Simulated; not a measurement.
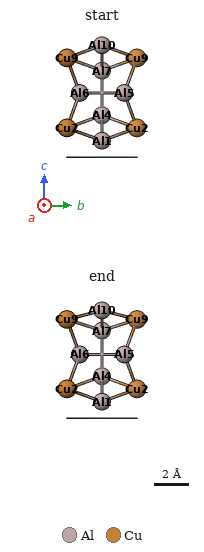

The structure of a slab of composition Al$_{3}$Cu$_{2}$ (cut from the I4/mcm phase) before (top) and after (bottom) a constrained relaxation, at one scale.

The picture is a ball-and-stick view of the cell of the calculation, outlined in the plane, without the vacuum, seen along the a axis.

Case: clean slab, lower half held. The slab is the (1 1 0) face of Al2Cu. 4 atoms are held fixed.

All numbers below come from DFT PBEsol, scalar-relativistic, plane waves, PAW. Set-up: plane-wave cutoff 420 eV; k-point mesh 7 × 7 × 1; occupations gaussian; smearing width 0.1 eV; no spin polarisation; dipole correction; atoms relaxed in a fixed cell; force threshold 0.03 eV/Å; at most 70 steps.

Q: What changed between the two?

A: Over 3 geometry steps the energy falls by 92.6 meV per cell of the calculation. The largest force component left free by the constraints goes from 0.66 to 0.014 eV/Å. The largest move is that of an Al atom, 0.25 Å along the normal (−c). Largest moves by element: Al 0.25 Å, Cu 0.03 Å. The cell doesn't change. Some distances before and after: Al–Al 2.862 → 2.703 Å, Al–Al 2.701 → 2.768 Å, Al–Cu 2.557 → 2.499 Å, Al–Cu 2.557 → 2.529 Å. Among the angles between lasting bonds that change: Al–Al–Al 115.0° → 126.5°, Cu–Al–Cu 145.0° → 154.7°, Al–Al–Cu 103.7° → 109.4°.

A run of the PBEsol relaxation behind this (10 atoms in its input) took 4.1 min of wall time on one thread of AMD EPYC 7R43 (Zen 3), with a peak memory of 0.8 GiB. Command: `dft run input.yaml --threads 1 --pin off --max-ram 2560MiB --backend cpu --events-out ev --progress --plain --runs-dir out`. The host was shared, so the time is rough. The program was a development build.
